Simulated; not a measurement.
Structure data:

```
CELL_PARAMETERS angstrom
2.84459 0.00000 0.00000
0.00000 2.84459 0.00000
0.00000 0.00000 2.84459
ATOMIC_POSITIONS crystal
Pt 0.00000 0.00000 0.00000
Pt 0.50000 0.50000 0.50000
```

**What does this file describe?**

The element is platinum. Its lattice is body-centred cubic, its space group Im-3m (No. 229). Its structure type: body-centred cubic (W type). The cell holds two atoms. Around each Pt lie eight Pt in a cubic arrangement at 2.46 Å. Not all metal-metal contacts are counted. The bonds build a three-dimensional framework.

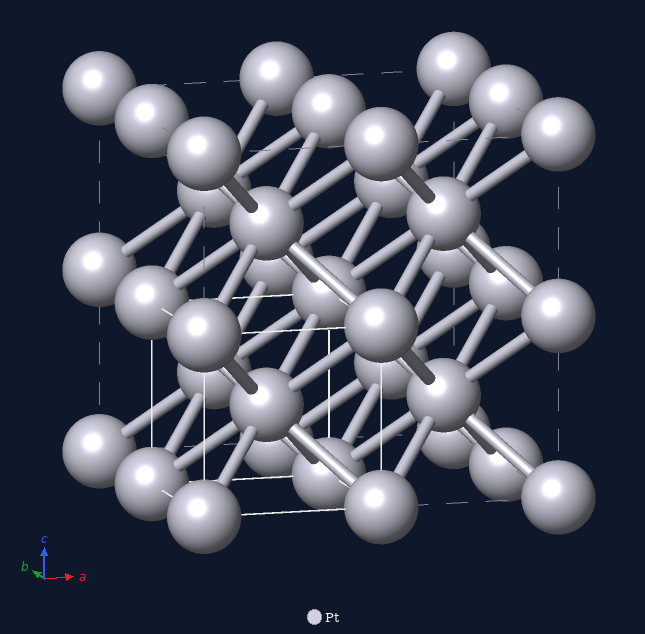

We look at a ball-and-stick model of the crystal slightly off an axis. The drawing covers 2×2×2 cells, and the solid lines enclose one conventional unit cell. Colours: platinum light grey.

The cell started as a measured structure from the Crystallography Open Database, with elements exchanged, so it need not be a known form of the compound. The cell was then strained or its atoms displaced on purpose. It was the input of a calculation with the program.

At this level of theory the cell isn't at rest (compressed, at 176 GPa), so its distances can differ from those at equilibrium, the more so the softer the solid.

The PBE single point behind this took 3.1 s (wall time) on one thread (processor not recorded). The program was a development build.
